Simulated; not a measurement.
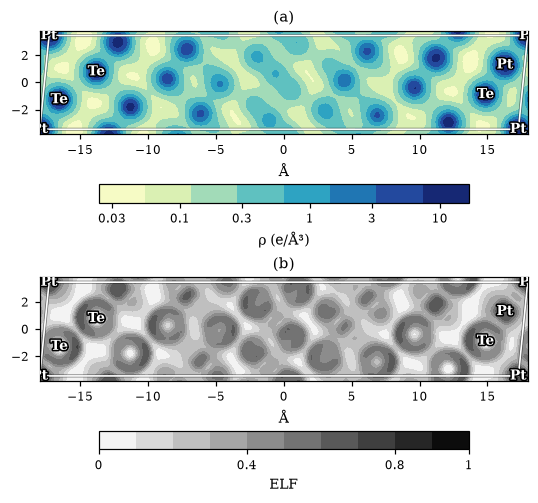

*Te₄Pt₃. (a) valence charge density (pseudo); (b) electron localisation function on the (111) plane of the conventional cell.*

Space group R-3m; started from the measured structure prototype, which need not be the ambient phase.

Method: DFT, PBE-D3(BJ), plane waves, PAW.

In a PAW calculation such maps are meaningful between the atoms, not at the nuclei.

**What do the fields say about this system?**

The plane passes through Te and Pt nuclei. Atoms just off the plane (Te, 0.3 Å away and Pt, 0.3 Å away) can leave unmarked features too. Te–Pt (2.61 Å): the density is about 0.54 e/Å³ at the midpoint; the ELF is about 0.50 at the midpoint. Between the atoms the lowest density in this plane is 0.02 e/Å³. The features right at Pt lie inside the PAW spheres, where the map follows smoothed inner orbitals and isn't to be read closely.

Timing: the PBE-D3(BJ) relaxation behind this (7 atoms in its input) took 59 s (wall time) on 2 threads of AMD EPYC 7R13 (Zen 3), with a peak memory of 0.87 GiB. The host was shared, and the program was a development build.
